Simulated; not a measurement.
# Mending a geometry relaxation on FePt

System: FePt (2 atoms in the cell).
Method of the first run: DFT, PBEsol, plane waves, PAW.

The structure derives from an entry of the Crystallography Open Database. Text and figures count atoms from 1; the logs count them from 0 in places.

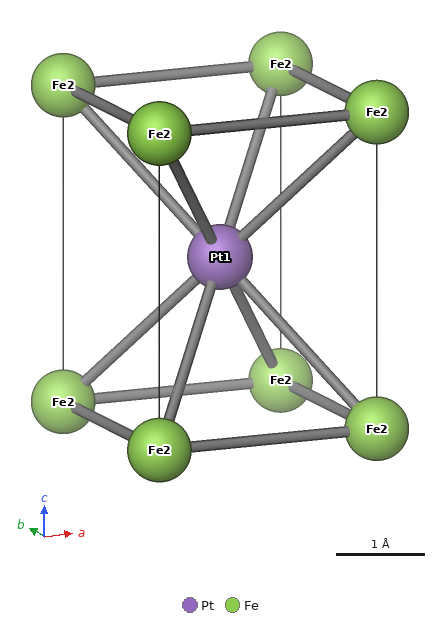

**Figure 1.** The starting structure (ball-and-stick view of the cell of the calculation, seen slightly off an axis; atoms are numbered from 1 in the order of the input). An atom can appear more than once, as a periodic image. Near neighbours in the periodic cell (some may lie outside the picture): Pt has 8 Fe at 2.68 Å and 4 Pt at 2.72 Å; Fe has 4 Fe at 2.72 Å and 8 Pt at 2.68 Å.

## The input, the first run
```yaml
crystal:
  lattice:
    - [2.7235, 0.0, 0.0]
    - [0.0, 2.7235, 0.0]
    - [0.0, 0.0, 3.72]
  atoms:
    - { symbol: Pt, position: [0.5, 0.5, 0.5] }
    - { symbol: Fe, position: [0.0, 0.0, 0.0], spin: 3.0 }
hamiltonian:
  xc: pbesol
  pseudopotentials: { kind: paw }
magnetization:
  spin_polarized: true
kpoints:
  mp_grid: { grid: [10, 10, 7] }
scf:
  max_iter: 100
output:
  forces: true
  stress: true
  eigenvalues: true
relax:
  f_tol: 0.01
  max_steps: 40
  cell: { stress_tol: 0.05 }
```

Launched with:
```bash
dft run input.yaml --threads 2 --pin off --max-ram 5632MiB --backend cpu --events-out ev --progress --plain --runs-dir out
```

Hardware: 2 threads of Intel Xeon @ 2.50GHz (Skylake/Cascade Lake), 16 GiB of memory available, shared host.

## Output (the first run)
```
Error: YAML parse error: `scf.occupations.method` is required: fixed only where the cell keeps a band gap throughout the run, explicit beside scf.occupations.values (under evaluate: without them), else a smearing such as fermi_dirac (scf.occupations.width is optional; its entry in the input reference gives the default)
```

### Diagnose this run and give a change of the input that cures it.

This input holds a deliberate fault: no occupation method (`scf.occupations`). The program refused the input: “YAML parse error: `scf.occupations.method` is required: fixed only where the cell keeps a band gap throughout the run, explicit beside scf.occupations.values (under evaluate: without them), else a smearing such as fermi_dirac (scf.occupations.width is optional; its entry in the input reference gives the default)”

A run of the same system that converges differs from this input as follows (lines with − go, lines with + come):
```diff
-  max_iter: 100
+  occupations: { method: fermi_dirac, width: 0.05 }
```

## Output, shortened to warnings, some set-up lines, iterations and results (the second run)
```
Basis set: ecut = 420 eV, 545 PW (Γ), exchange–correlation on 40×40×50 points (8 copies of the dense FFT grid, shifted against one another)
Symmetry: 16 space group operations
k-points: 84 of 700
Initial density: superposition of atomic densities (chi_scale 0.1, normalization cell)
[...]
SCF iter   1: F=—  HF=-16833.421778 eV  |F-HF|=—  |Δ(HF+E_count)|=         —  Δρ=7.35e-2 (↑4.30e-2 ↓7.35e-2)  dr2=4.64e0  dr2_m=1.01e-1  M=3.072 μB ∫|m|=3.135 μB  β_m=0.30  …
SCF iter   2: F=—  HF=-16833.051806 eV  |F-HF|=—  |Δ(HF+E_count)|=   3.70e-1  Δρ=4.88e-2 (↑2.37e-2 ↓4.88e-2)  dr2=1.68e0  dr2_m=8.36e-2  M=3.148 μB ∫|m|=3.223 μB  β_m=0.52  …
SCF iter   3: F=—  HF=-16833.045899 eV  |F-HF|=—  |Δ(HF+E_count)|=   5.91e-3  Δρ=1.34e-2 (↑8.76e-3 ↓1.34e-2)  dr2=4.43e-2  dr2_m=1.69e-2  M=3.250 μB ∫|m|=3.365 μB  β_m=0.65  …
SCF iter   4: F=—  HF=-16833.090763 eV  |F-HF|=—  |Δ(HF+E_count)|=         —  Δρ=2.06e-2 (↑2.06e-2 ↓1.41e-2)  dr2=2.93e-1  dr2_m=7.04e-3  M=3.249 μB ∫|m|=3.381 μB  β_m=0.65  …
SCF iter   5: F=—  HF=-16833.242444 eV  |F-HF|=—  |Δ(HF+E_count)|=   1.52e-1  Δρ=3.68e-2 (↑3.31e-2 ↓3.68e-2)  dr2=1.30e0  dr2_m=4.17e-3  M=3.338 μB ∫|m|=3.471 μB  β_m=0.42  …
[... 43 lines ...]
SCF iter   6: F=—  HF=-16833.074574 eV  |F-HF|=—  |Δ(HF+E_count)|=   5.44e-9  Δρ=5.56e-7 (↑3.48e-7 ↓5.56e-7)  dr2=2.02e-10  dr2_m=1.51e-11  M=3.225 μB ∫|m|=3.366 μB  β_m=0.82 …
SCF iter   7: F=—  HF=-16833.074574 eV  |F-HF|=—  |Δ(HF+E_count)|=   1.14e-9  Δρ=5.44e-8 (↑5.44e-8 ↓3.98e-8)  dr2=1.46e-12  dr2_m=1.29e-13  M=3.225 μB ∫|m|=3.366 μB  β_m=0.81 …
SCF iter   8: F=-16833.074574 eV  HF=-16833.074574 eV  |F-HF|=3.64e-12  |Δ(HF+E_count)|=  7.28e-12  Δρ=1.29e-7 (↑5.69e-8 ↓1.29e-7)  dr2=8.23e-12  dr2_m=4.14e-13  M=3.225 μB …
SCF 5 converged in 8 iterations: F = -16833.074574 eV  dr2 = 8.23e-12
relax step   5: F+E_penalty+E_count = -16833.07457396 eV  Δ(F+E_penalty+E_count) = +3.442e-4 eV  max|allowed force component| = 2.958e-30 eV/Å  Δτ_max = 0.0000 Å  P = -0.003 …
basis re-selected at this cell: Δ(F+E_penalty+E_count) = +3.442e-4 eV, ΔP = +0.005 GPa vs the last step (what re-selecting the basis moved, of the pressure what is left beyond the Pulay correction that the steps carried, after the strain that the cell walked since its last selection, with what the …
SCF converged after 8 iterations
Magnetization: 3.2254 μB (18.6127 up, 15.3873 down)
Absolute magnetization: 3.3665 μB (∫|ρ↑−ρ↓|, with the PAW one-centre terms)
Spin contamination: 0.0777 ħ² per cell (⟨S²⟩ above its minimum at these occupations)
Per-site moments (μB) at R_I (Å): [(0.38470063942966753, 1.0951815664899187), (2.887691664000634, 1.0951815664899187)]
Free energy (F): -16833.074574 eV
Harris-Foulkes:  -16833.074574 eV  (|F-HF|=3.64e-12)
Internal energy: -16833.063802 eV  (E = F + TS)
E sigma→0 (E₀):  -16833.069188 eV
Entropy (-TS):   -0.010772 eV (-5.386 meV/atom)
Fermi energy:    21.116540 eV
--- Per-component energies (eV) ---
  E_band       = -349.961593
  E_kinetic    = 986.151593
  E_local      = -3580.587457  (includes V_loc(G=0)·N_el)
  E_nonlocal   = 425.809987
  E_hartree    = 1431.605820
  E_xc         = -377.329015
  E_vxc        = -453.651286  (∫ρ·V_xc dr)
  E_paw        = -10652.847205  (= ΣΔE_a)
  E_vpaw       = -590.896961  (= ΣTr[D̂ρ^β])
  E_aug_tail   = 0.001040  (compensation charges beyond the density's cutoff)
  E_ewald      = -5066.334749
  E_core_change = 0.466183  (= ΣΔE_core)
  E_smearing   = -0.010772  (= −TS)
  E_closure    = 0.000000  (closes the sum)
  Σ components = -16833.074574   (vs F -16833.074574, Δ=0.00e0)
--- Forces (eV/Å), atoms counted from 1 ---
  atom   1  Pt    -0.00000000    -0.00000000     0.00000000
  atom   2  Fe    -0.00000000    -0.00000000     0.00000000
  max |Σ_I F_I| component: 7.49e-30 eV/Å
--- Stress (GPa, compression-positive) ---
       -0.009284       0.000000       0.000000
        0.000000      -0.009284       0.000000
        0.000000       0.000000       0.010247
  P = ⅓ Tr σ = -0.0028 GPa (-0.028 kbar)
--- Relaxed structure (4 steps of the walk, 4 accepted, 1 SCFs on fresh bases) ---
  F+E_penalty+E_count = -16833.07457396 eV   max|allowed force component| = 2.958e-30 eV/Å   (the final SCF, on the basis selected at the relaxed cell)
  cell:  # Å, volume = 26.8453 Å³
    - [2.6941476393288126, 8.679045594157193e-35, 0.0]
[...]
```

## The two runs side by side

| quantity | the first run | the second run |
| --- | --- | --- |
| outcome | refused | converged |
| free energy per atom (eV) | – | −8416.5373 |
| gap on the mesh (eV) | – | 0.00 |
| net moment of the cell (μB) | – | 3.23 |
| absolute moment of the cell (μB) | – | 3.37 |
| pressure (GPa) | – | 0.00 |
| volume per atom (Å³) | – | 13.42 |
| largest force (eV/Å) | – | 0.000 |
| SCF iterations | – | 43 |
| irreducible k-points | – | 84 |

Notes on the second run: Spin–orbit coupling is left out, which matters for Pt.
